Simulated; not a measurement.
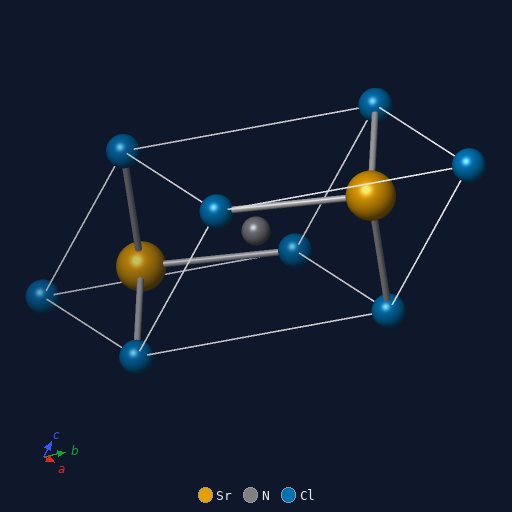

System: Sr₂NCl, space group R-3m (No. 166). The picture shows the cell.

Structure:
```xyz
4
Lattice="1.9443 1.1225 6.9659 -1.9443 1.1225 6.9659 0.0000 -2.2451 6.9659" Properties=species:S:1:pos:R:3 pbc="T T T"
Sr    0.0000    0.0000    4.8232
Sr    0.0000    0.0000   16.0745
N     0.0000    0.0000   10.4489
Cl    0.0000    0.0000    0.0000
```

Computed with an electronic-structure code: all atoms of one element of a crystal moved along a line, all else fixed, by plane-wave density functional theory with PAW datasets, free energies less that of the undisturbed cell, pressure positive in compression; scalar-relativistic. Level: LDA, no spin polarisation.

```tsv
setting	value
wave cutoff	420 eV
k mesh	12×12×12
occupations	Gaussian
smearing width	0.05 eV
k shift	(0, 0, 0) (mesh steps)
start	as given
moved element	N
direction	(1, 0, 0) (Cartesian unit vector)
```

What does the calculation give for the energy change, force along the direction (sum over moved atoms) and pressure against displacement? The displacement takes the values −0.300, −0.150, 0.000, 0.225 Å.

The energy rises on both sides of the starting structure, which is therefore a minimum along this path. The energy change is 0.1242 eV/cell at displacement −0.300 Å and 0.0668 eV/cell at 0.225 Å; the lowest computed point is at displacement 0.000 Å (0.0000 eV/cell). The force along the direction (sum over moved atoms) falls from 0.91 eV/Å at displacement −0.300 Å to −0.63 eV/Å at 0.225 Å, and changes sign near 0.00 Å. The pressure goes from −2.429 GPa at displacement −0.300 Å to −2.874 GPa at 0.225 Å, not monotonically, with a low of −3.421 GPa at 0.000 Å.

| displacement (Å) | energy change (eV/cell) | force along the direction (sum over moved atoms) (eV/Å) | pressure (GPa) |
| --- | --- | --- | --- |
| −0.300 | 0.1242 | 0.91 | −2.429 |
| −0.150 | 0.0287 | 0.39 | −3.182 |
| 0.000 | 0.0000 | 0.00 | −3.421 |
| 0.225 | 0.0668 | −0.63 | −2.874 |

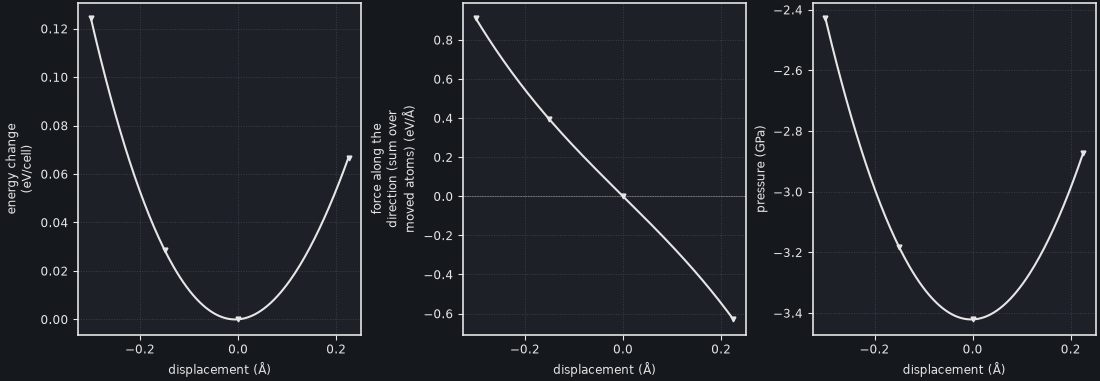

Limits of the calculation: reference crystal is not relaxed.

Run times: 4 of the runs behind this (LDA single point; inputs of 4 atoms) took 20 to 89 s of wall time each, on one thread of Arm Neoverse V1. Launch command: `dft run input.yaml --threads 1 --pin off --max-ram 2560MiB --backend cpu --events-out ev --progress --plain --runs-dir out`. The hosts were shared, and the program was a development build.
